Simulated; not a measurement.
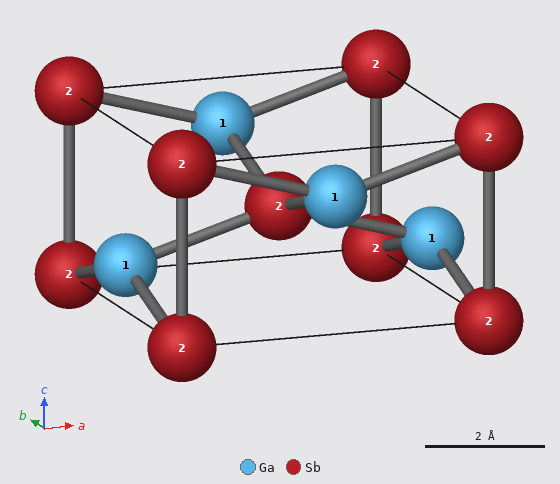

The starting point is a symmetric starting cell of GaSb. The picture is a ball-and-stick view of the conventional cell (2 times the calculation's cell), seen from a free direction. Lengths and directions refer to the drawn axes.

These are results of DFT PBEsol, scalar-relativistic, plane waves, PAW, not measurements. Settings: plane-wave cutoff 420 eV; k-point mesh 16 × 16 × 16; occupations gaussian; smearing width 0.1 eV; no spin polarisation.

The variant: All lengths are scaled by +1.0 % (volume +3.0 %), the atoms keeping their fractional coordinates. No relaxation follows. The starting cell wasn't computed here and needn't be at equilibrium, so the pressure needn't be due to the change alone.

Predict the response.

The pressure is −4.1 GPa (not all of it need come from the change, since the unchanged cell can be under pressure at this level too). All forces vanish by symmetry. Some distances before and after: Sb–Sb 3.181 → 3.213 Å, Ga–Sb 2.866 → 2.895 Å. The space group stays I-4m2 (No. 119).

The PBEsol single point behind this (2 atoms in its input) took 63 s on one thread (processor not recorded). Launch command: `dft run input.yaml --threads 1 --pin off --max-ram 1331MiB --backend cpu --events-out ev --progress --plain --runs-dir out`. The program was a development build.
